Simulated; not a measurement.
## CdO: geometry relaxation (part 2 of 2)

The same run, continued: CdO (Fm-3m, 2 atoms in the cell); DFT, PBE, plane waves, PAW, no spin polarisation; cutoff 420 eV, 6×6×6 k-mesh, Gaussian smearing of 0.1 eV. The structure derives from an entry of the Crystallography Open Database. The settings are looser than a standard set-up, so the numbers are not reference values.

Geometry of the input (Å; fractional positions):
```
0.0000  2.3495  2.3495
2.3495  0.0000  2.3495
2.3495  2.3495  0.0000
Cd 0.0000  0.0000  0.0000
O  0.5000  0.5000  0.5000
```

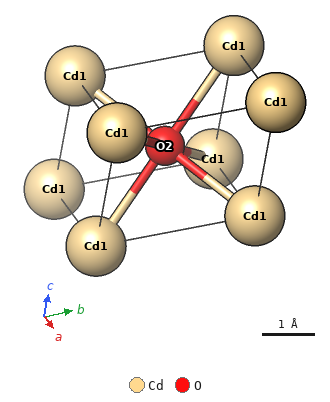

The geometry at step 3 of the log (ball-and-stick view of the cell of the calculation, seen slightly off an axis; atoms are numbered from 1 in the order of the input).

Log, continued:
```
SCF iter   1: F=—  HF=-8821.441624 eV  |F-HF|=—  |Δ(HF+E_count)|=         —  Δρ=1.13e-4  dr2=3.02e-6  ethr=1.99e-8  ⟨swp⟩=2.0  Hψ=1499  notcnv=0
preconditioner: auto → none  [insulator: Δε(μ)=1.449 eV  Ē_g=15.122 eV  σ=0.100 eV  W_gap=0.90  n_scr=14 (ndim 8)  ℏωp=30.3 eV  f_vac=0.003  D(μ)=0.26/eV (n_scr^D=0)  ε∞_Penn≈5.0]
SCF iter   2: F=—  HF=-8821.441622 eV  |F-HF|=—  |Δ(HF+E_count)|=   1.39e-6  Δρ=5.70e-5  dr2=5.07e-7  ethr=1.16e-8  ⟨swp⟩=2.8  Hψ=508  notcnv=0
iter 3 did not close the SCF: its close was put off for the readings that it lacked (scf_convergence_deferred on its scf_iter line)
SCF iter   3: F=-8821.441622 eV  HF=-8821.441622 eV  |F-HF|=1.41e-8  |Δ(HF+E_count)|=   5.44e-8  Δρ=1.36e-5  dr2=5.18e-8  ethr=1.95e-9  ⟨swp⟩=2.9  Hψ=476  notcnv=0
iter 4 did not close the SCF: its close was put off for the readings that it lacked (scf_convergence_deferred on its scf_iter line)
SCF iter   4: F=-8821.441622 eV  HF=-8821.441622 eV  |F-HF|=3.27e-11  |Δ(HF+E_count)|=  3.67e-10  Δρ=2.55e-6  dr2=1.36e-9  ethr=1.99e-10  ⟨swp⟩=2.1  Hψ=411  notcnv=0
iter 5 did not close the SCF: its close was put off for the readings that it lacked (scf_convergence_deferred on its scf_iter line)
SCF iter   5: F=-8821.441622 eV  HF=-8821.441622 eV  |F-HF|=1.82e-12  |Δ(HF+E_count)|=  2.71e-10  Δρ=2.42e-7  dr2=4.86e-12  ethr=5.24e-12  ⟨swp⟩=2.0  Hψ=347  notcnv=0
SCF iter   6: F=-8821.441622 eV  HF=-8821.441622 eV  |F-HF|=1.82e-12  |Δ(HF+E_count)|=  1.82e-12  Δρ=2.24e-8  dr2=4.40e-14  ethr=1.00e-12  ⟨swp⟩=3.1  Hψ=969  notcnv=0
SCF 6 converged in 6 iterations: F = -8821.441622 eV  dr2 = 4.40e-14
relax step   6: F+E_penalty+E_count = -8821.44162217 eV  Δ(F+E_penalty+E_count) = +1.079e-4 eV  max|allowed force component| = 7.100e-30 eV/Å  Δτ_max = 0.0000 Å  P = +0.007 GPa  Ω = 27.100 Å³  energy of the carried Pulay correction = -1.393e-4 eV  (6 SCF iters, dr2 threshold 1.20e-7 eV, accepted)
iter 1 solved again at ethr=9.42e-9 eV; its pass at ethr=3.10e-3 eV (dr2=2.45e-6 eV) is discarded
SCF iter   1: F=—  HF=-8821.441807 eV  |F-HF|=—  |Δ(HF+E_count)|=         —  Δρ=1.69e-5  dr2=1.24e-8  ethr=9.42e-9  ⟨swp⟩=3.1  Hψ=1881  notcnv=0
SCF iter   2: F=—  HF=-8821.441806 eV  |F-HF|=—  |Δ(HF+E_count)|=   5.79e-7  Δρ=7.48e-6  dr2=1.91e-9  ethr=4.77e-11  ⟨swp⟩=2.0  Hψ=417  notcnv=0
SCF iter   3: F=—  HF=-8821.441806 eV  |F-HF|=—  |Δ(HF+E_count)|=   6.34e-9  Δρ=1.32e-6  dr2=1.15e-10  ethr=7.35e-12  ⟨swp⟩=2.0  Hψ=417  notcnv=0
iter 4 did not close the SCF: its close was put off for the readings that it lacked (scf_convergence_deferred on its scf_iter line)
SCF iter   4: F=-8821.441806 eV  HF=-8821.441806 eV  |F-HF|=3.64e-12  |Δ(HF+E_count)|=  1.78e-10  Δρ=3.70e-7  dr2=1.35e-11  ethr=1.00e-12  ⟨swp⟩=2.8  Hψ=520  notcnv=0
iter 5 did not close the SCF: its close was put off for the readings that it lacked (scf_convergence_deferred on its scf_iter line)
SCF iter   5: F=-8821.441806 eV  HF=-8821.441806 eV  |F-HF|=1.82e-12  |Δ(HF+E_count)|=  9.09e-12  Δρ=4.09e-8  dr2=1.11e-13  ethr=1.00e-12  ⟨swp⟩=1.0  Hψ=272  notcnv=0
iter 6 did not close the SCF: its close was put off for the readings that it lacked (scf_convergence_deferred on its scf_iter line)
SCF iter   6: F=-8821.441806 eV  HF=-8821.441806 eV  |F-HF|=0.00e0  |Δ(HF+E_count)|=  1.82e-12  Δρ=7.17e-9  dr2=3.89e-15  ethr=1.00e-12  ⟨swp⟩=1.0  Hψ=272  notcnv=0
iter 7 did not close the SCF: its close was put off for the readings that it lacked (scf_convergence_deferred on its scf_iter line)
SCF iter   7: F=-8821.441806 eV  HF=-8821.441806 eV  |F-HF|=1.82e-12  |Δ(HF+E_count)|=  1.82e-12  Δρ=5.85e-10  dr2=2.67e-17  ethr=1.00e-12  ⟨swp⟩=1.0  Hψ=272  notcnv=0
SCF iter   8: F=-8821.441806 eV  HF=-8821.441806 eV  |F-HF|=1.82e-12  |Δ(HF+E_count)|=  1.82e-12  Δρ=8.93e-11  dr2=1.13e-18  ethr=1.00e-12  ⟨swp⟩=1.0  Hψ=608  notcnv=0
SCF 7 converged in 8 iterations: F = -8821.441806 eV  dr2 = 1.13e-18
relax step   7: F+E_penalty+E_count = -8821.44180614 eV  Δ(F+E_penalty+E_count) = -1.840e-4 eV  max|allowed force component| = 3.648e-30 eV/Å  Δτ_max = 0.0000 Å  P = +0.009 GPa  Ω = 27.100 Å³  stress off target by 9.34e-3 GPa  SCF on the basis re-selected at this cell (its energy is not comparable with the rows above)  (8 SCF iters)
```

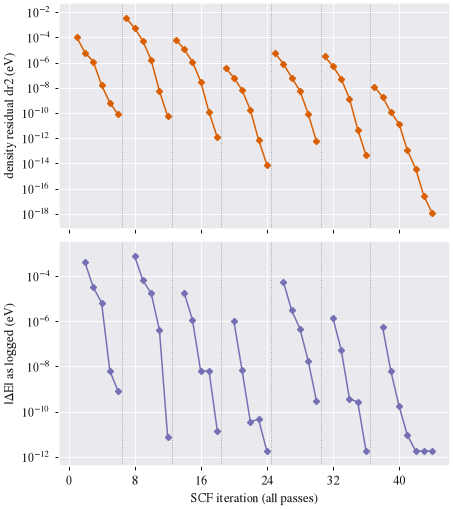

Convergence of the self-consistent field: density residual dr2 and size of the energy change against the SCF iteration. The dotted lines part the SCF passes of the relaxation: geometry steps, rejected trials and re-solves on a re-selected basis. The 7 passes take 6 to 8 iterations each, 44 in all.

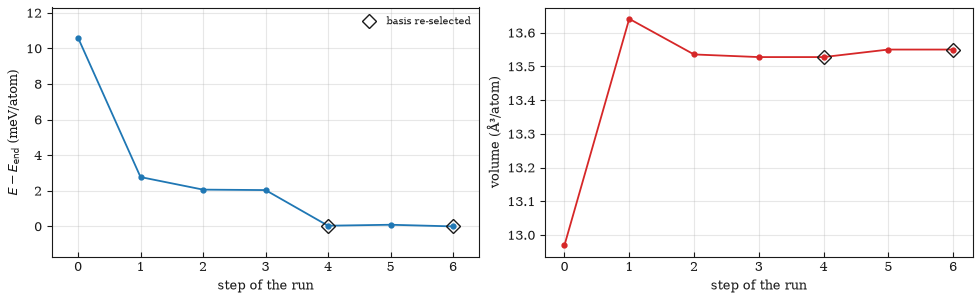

Progress of the relaxation, step by step (the first geometry is step 0 here and step 1 in the log).

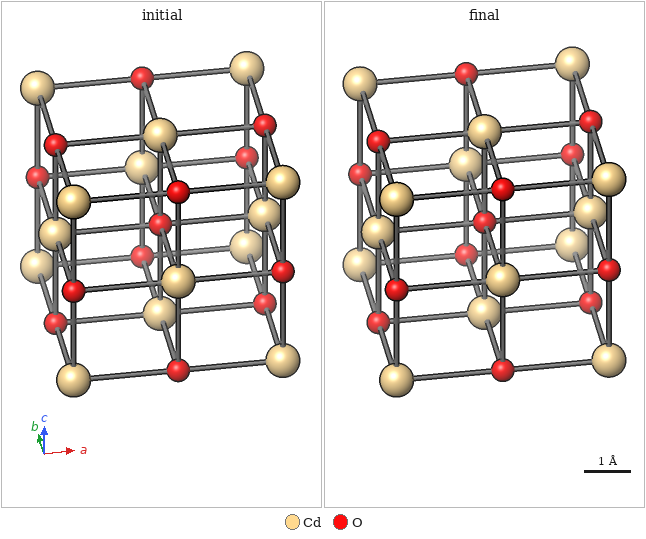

Before (left) and after (right) the relaxation, at one scale (ball-and-stick view of the cell 4 times as large as that of the calculation, set on its symmetry axes, seen at an oblique angle). Over 4 geometry steps the energy falls by 10.5 meV per atom. All forces vanish by symmetry, so only the cell relaxes. The pressure goes from 6.14 to 0.01 GPa. No atom moves by more than 0.005 Å relative to the cell. Cell: a = b = c 4.699 → 4.768 Å (+1.5 %). Volume +4.5 %. Distances before and after: Cd1–O2 2.349 → 2.384 Å. The space group stays Fm-3m (No. 225). The energy change given includes the shifts at the re-selections in mid-walk, which come without any move. A last SCF at the same geometry on a re-selected plane-wave basis shifts the energy by −0.1 meV per atom. (Atoms are counted from 1 in the order of the input.)

```
basis re-selected at this cell: Δ(F+E_penalty+E_count) = -1.840e-4 eV, ΔP = +0.002 GPa vs the last step (what re-selecting the basis moved, of the pressure what is left beyond the Pulay correction that the steps carried, after the strain that the cell walked since its last selection, with what the two solves' SCF thresholds leave and, on support functions, any second-order correction that the steps lacked; it is no measure of the basis error at this ecutwfc). This SCF's stress stands 9.34e-3 GPa from its target on what of the cell is left free (relax.cell.stress_tol is 5.00e-2 GPa) and its largest allowed force component is 3.65e-30 eV/Å (relax.f_tol is 5.00e-3 eV/Å): within both
SCF converged after 8 iterations
Free energy (F): -8821.441806 eV
Harris-Foulkes:  -8821.441806 eV  (|F-HF|=1.82e-12)
Internal energy: -8821.440523 eV  (E = F + TS)
E sigma→0 (E₀):  -8821.441164 eV
Entropy (-TS):   -0.001283 eV (-0.642 meV/atom)
Fermi energy:    11.923501 eV
--- Per-component energies (eV) ---
  E_band       = -372.055262
  E_kinetic    = 678.645385
  E_local      = -3114.320434  (includes V_loc(G=0)·N_el)
  E_nonlocal   = 83.700702
  E_hartree    = 1436.740372
  E_xc         = -249.875595
  E_vxc        = -314.958766  (∫ρ·V_xc dr)
  E_paw        = -4242.927283  (= ΣΔE_a)
  E_vpaw       = -578.605264  (= ΣTr[D̂ρ^β])
  E_aug_tail   = 0.002372  (compensation charges beyond the density's cutoff)
  E_ewald      = -3413.406041
  E_smearing   = -0.001283  (= −TS)
  E_closure    = -0.000000  (closes the sum)
  Σ components = -8821.441806   (vs F -8821.441806, Δ=0.00e0)
--- Forces (eV/Å), atoms counted from 1 ---
  atom   1  Cd    -0.00000000     0.00000000    -0.00000000
  atom   2  O      0.00000000    -0.00000000     0.00000000
  max |Σ_I F_I| component: 5.32e-30 eV/Å
--- Stress (GPa, compression-positive) ---
        0.009339       0.000000       0.000000
        0.000000       0.009339       0.000000
        0.000000       0.000000       0.009339
  P = ⅓ Tr σ = 0.0093 GPa (0.093 kbar)
--- Band table (eV; the first three rows and the last of 16) ---
  k-point 0: bands = ["-88.5528", "-49.6408", "-49.6408", "-49.6408", "-5.2129", "5.2071", "5.2071", "5.2071", "5.4837", "5.4837", "10.6363", "10.6363", "10.6363", "11.3444", "26.3234", "28.5722", "28.5722"]
  k-point 1: bands = ["-88.5526", "-49.6442", "-49.6413", "-49.6413", "-5.0482", "5.1021", "5.1853", "5.1853", "5.4044", "5.4044", "9.1043", "10.9494", "10.9494", "13.2814", "23.6793", "26.6317", "26.6317"]
  k-point 2: bands = ["-88.5522", "-49.6508", "-49.6424", "-49.6424", "-4.6951", "4.7056", "4.8586", "4.8586", "5.5899", "5.5899", "8.2511", "11.5427", "11.5427", "15.2958", "20.3043", "24.3942", "24.3942"]
  k-point 15: bands = ["-88.5518", "-49.6516", "-49.6479", "-49.6462", "-4.5618", "4.9326", "5.2305", "5.3837", "5.8270", "6.0025", "8.5394", "9.4365", "9.9923", "16.9514", "20.2941", "21.1916", "23.0371"]
--- Relaxed structure (5 steps of the walk, 5 accepted, 2 SCFs on fresh bases) ---
  F+E_penalty+E_count = -8821.44180614 eV   max|allowed force component| = 3.648e-30 eV/Å   (the final SCF, on the basis selected at the relaxed cell)
  cell:  # Å, volume = 27.1004 Å³
    - [2.5795366990138103e-34, 2.3840493258989985, 2.3840493258989985]
    - [2.3840493258989985, 6.225903095333882e-34, 2.3840493258989985]
    - [2.3840493258989985, 2.3840493258989985, 6.608060605161469e-34]
  atoms:
    - { symbol: Cd, position: [1.1740767865242641e-36, -1.0139754065418824e-36, -3.148660472952864e-36] }
    - { symbol: O, position: [0.5, 0.5, 0.5] }
```

Trajectory as extended XYZ (Å, eV, eV/Å), 7 frames, from step=1 to step=7:
```
2
Lattice="0.0000 2.3495 2.3495 2.3495 0.0000 2.3495 2.3495 2.3495 0.0000" Properties=species:S:1:pos:R:3:forces:R:3 step=1 energy=-8821.42060 pressure_GPa=6.14
Cd    0.0000    0.0000    0.0000    0.0000   0.0000   0.0000
O     2.3495    2.3495    2.3495    0.0000   0.0000   0.0000
2
Lattice="0.0000 2.3894 2.3894 2.3894 0.0000 2.3894 2.3894 2.3894 0.0000" Properties=species:S:1:pos:R:3:forces:R:3 step=2 energy=-8821.43626 pressure_GPa=-1.09
Cd    0.0000    0.0000    0.0000    0.0000   0.0000   0.0000
O     2.3894    2.3894    2.3894    0.0000   0.0000   0.0000
2
Lattice="0.0000 2.3832 2.3832 2.3832 0.0000 2.3832 2.3832 2.3832 0.0000" Properties=species:S:1:pos:R:3:forces:R:3 step=3 energy=-8821.43767 pressure_GPa=-0.08
Cd    0.0000    0.0000    0.0000    0.0000   0.0000   0.0000
O     2.3832    2.3832    2.3832    0.0000   0.0000   0.0000
2
Lattice="0.0000 2.3827 2.3827 2.3827 0.0000 2.3827 2.3827 2.3827 0.0000" Properties=species:S:1:pos:R:3:forces:R:3 step=4 energy=-8821.43772 pressure_GPa=0.00
Cd    0.0000    0.0000    0.0000    0.0000   0.0000   0.0000
O     2.3827    2.3827    2.3827    0.0000   0.0000   0.0000
2
Lattice="0.0000 2.3827 2.3827 2.3827 0.0000 2.3827 2.3827 2.3827 0.0000" Properties=species:S:1:pos:R:3:forces:R:3 step=5 energy=-8821.44173 pressure_GPa=0.22
Cd    0.0000    0.0000    0.0000    0.0000   0.0000   0.0000
O     2.3827    2.3827    2.3827    0.0000   0.0000   0.0000
2
Lattice="0.0000 2.3840 2.3840 2.3840 0.0000 2.3840 2.3840 2.3840 0.0000" Properties=species:S:1:pos:R:3:forces:R:3 step=6 energy=-8821.44162 pressure_GPa=0.01
Cd    0.0000    0.0000    0.0000    0.0000   0.0000   0.0000
O     2.3840    2.3840    2.3840    0.0000   0.0000   0.0000
2
Lattice="0.0000 2.3840 2.3840 2.3840 0.0000 2.3840 2.3840 2.3840 0.0000" Properties=species:S:1:pos:R:3:forces:R:3 step=7 energy=-8821.44181 pressure_GPa=0.01
Cd    0.0000    0.0000    0.0000    0.0000   0.0000   0.0000
O     2.3840    2.3840    2.3840    0.0000   0.0000   0.0000
```

Results in brief:

```json
{"quantity": "outcome", "value": "converged"}
{"quantity": "space group (tolerance 0.01 Å)", "value": "Fm-3m (225)"}
{"quantity": "electrons treated", "value": "26"}
{"quantity": "free energy", "value": "−8821.4418 eV"}
{"quantity": "Fermi energy", "value": "11.924 eV"}
{"quantity": "gap on the k-point mesh", "value": "none (metallic)"}
{"quantity": "pressure", "value": "0.01 GPa"}
{"quantity": "final volume", "value": "27.10 Å³"}
{"quantity": "largest force (length of the vector) at the end", "value": "under 0.001 eV/Å"}
{"quantity": "final cell", "value": "a = 3.372 Å, b = 3.372 Å, c = 3.372 Å, α = 60.00°, β = 60.00°, γ = 60.00°"}
{"quantity": "wall time", "value": "4.9 s"}
{"quantity": "peak memory", "value": "0.28 GiB"}
```

Notes:

These settings are looser than, or depart from, a standard set-up, so the numbers are not reference values for this system.

Hardware used: one thread of Arm Neoverse V1. The host was shared, and the program was a development build.
